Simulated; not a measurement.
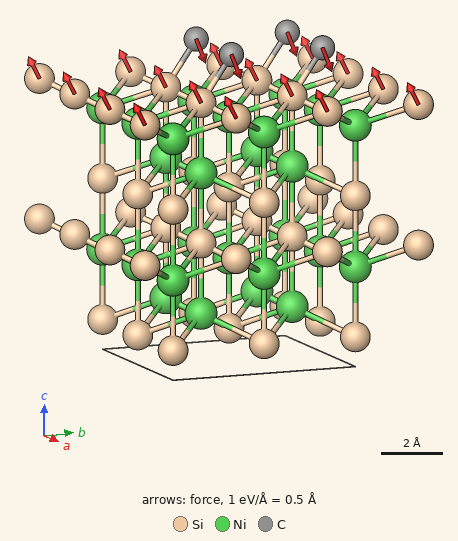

Starting geometry of a slab of composition Si4Ni4C (cut from the Pmmn phase) with the computed forces as red arrows. The picture is a ball-and-stick view of the 2 × 2 repeat of the cell, outlined in the plane, without the vacuum, seen slightly off an axis.

Case: C put at a hollow Ni-Si-Ni site. The slab is the (0 0 1) face of SiNi with C on it. 4 atoms are held fixed.

Computed with DFT PBE, scalar-relativistic, plane waves, PAW. Settings: plane-wave cutoff 420 eV; k-point mesh 9 × 9 × 1; occupations gaussian; smearing width 0.1 eV; no spin polarisation; dipole correction; atoms relaxed in a fixed cell; force threshold 0.03 eV/Å; at most 70 steps.

Q: What follows when this structure is relaxed?

A: It isn't relaxed: the largest force vector, on the C atom, is 1.84 eV/Å. The final displacements follow the starting forces only in part (cosine between the two patterns 0.73). The energy falls by 2.381 eV per cell of the calculation in 6 accepted moves (7 points after the start). Largest force component left free by the constraints: 1.7 eV/Å at the start, 0.028 eV/Å at the end. 1 step only repeated the SCF at the same geometry. The atom that moves furthest is the C atom (0.99 Å at 33° to the normal (−c side)). By element the largest moves are C 0.99 Å, Ni 0.06 Å, Si 0.04 Å. The cell doesn't change. Among the contacts that change: C–Si 2.663 → 1.760 Å, C–Ni 2.881 → 2.214 Å, C–Si 1.884 → 1.760 Å, Ni–Si 2.386 → 2.422 Å. New near contacts form, among them: C–Si (2.66 → 1.76 Å). Bond angles that change, for instance: Ni–Si–C 144.8° → 112.2°, Ni–Si–C 83.9° → 61.5°, Ni–Si–C 133.0° → 140.3°. The run took 3.3 min on 2 threads of Arm Neoverse V2 (shared host), peak memory 0.67 GiB.

Limits of the set-up: the periodic images lie only 3.1 Å apart, so the values are limited by the cell's size; an element that often carries a moment was run without spin polarisation.
